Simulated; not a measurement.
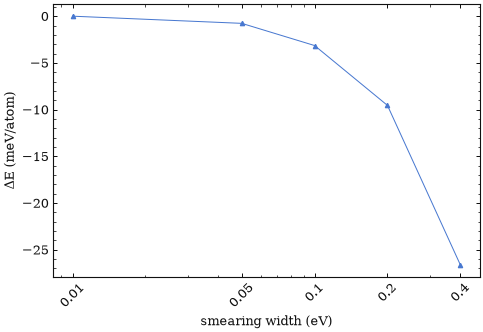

Scan of the smearing width.
- system: CaIn (Pm-3m, 2 atoms in the cell)
- method: DFT PBE, scalar-relativistic, plane waves, PAW; cutoff 420 eV, 6×6×6 k-mesh, Gaussian smearing
ΔE is the free energy less its value at the smallest setting, 0.01 eV.

What is enough for the free energy to 1 meV/atom?

Answer. The free energy is within 1 meV/atom of the smallest setting's value from 0.05 eV down. It is off by −27 meV/atom at 0.4 eV, −9.6 meV/atom at 0.2 eV and −3.1 meV/atom at 0.1 eV. The free energy falls with the width because it holds the −TS term of the fractional occupations.

Timing: 5 timed runs behind this (PBE single point; inputs of 2 atoms) needed 0.75 to 1.1 s of wall time each (median 0.81 s), on 2 threads (processor not recorded). The program was a development build.
